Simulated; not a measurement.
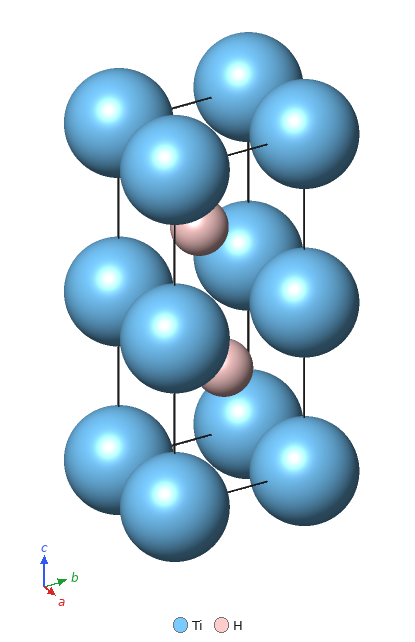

Spheres-only representation of a periodic structure, projected slightly off an axis. Lines trace the edges of the simulation cell.

```yaml
crystal:
  lattice:
    - [2.87159, 0.00000, 0.00000]
    - [-1.43579, 2.48687, 0.00000]
    - [0.00000, 0.00000, 5.26451]
  atoms:
    - { symbol: Ti, position: [0.00000, 0.00000, 0.00000] }
    - { symbol: Ti, position: [0.00000, 0.00000, 0.50000] }
    - { symbol: H, position: [0.66667, 0.33333, 0.75000] }
    - { symbol: H, position: [0.33333, 0.66667, 0.25000] }
```

Calculation details: DFT PBE, scalar-relativistic, plane waves, PAW; wavefunction cutoff 420 eV, Brillouin-zone sampling on an 18×18×10 mesh, Gaussian smearing of 0.1 eV, no spin polarisation.

**Predict the Bader charges.**

Ti +0.74 e; H -0.74 e.

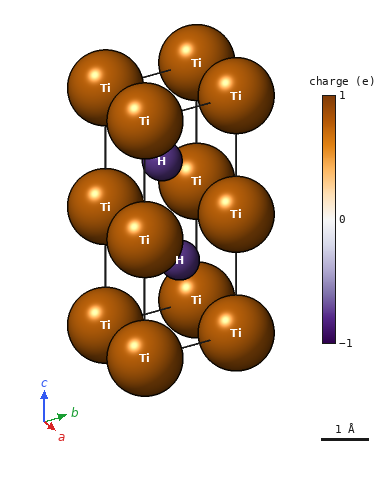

The atoms coloured by those charges.

It goes back to a structure listed in the Materials Project. Earlier steps of the study may have refined or changed the cell and positions. The program was used for an electronic-structure calculation on it.

Run time: the PBE single point behind this (4 atoms in its input) took 32 s of wall time on one thread of Intel Xeon Platinum 8488C (Sapphire Rapids), with a peak memory of 0.52 GiB. The command was `dft run input.yaml --threads 1 --pin off --max-ram 2560MiB --backend cpu --events-out ev --progress --plain --runs-dir out`. The host was shared, and the program was a development build.
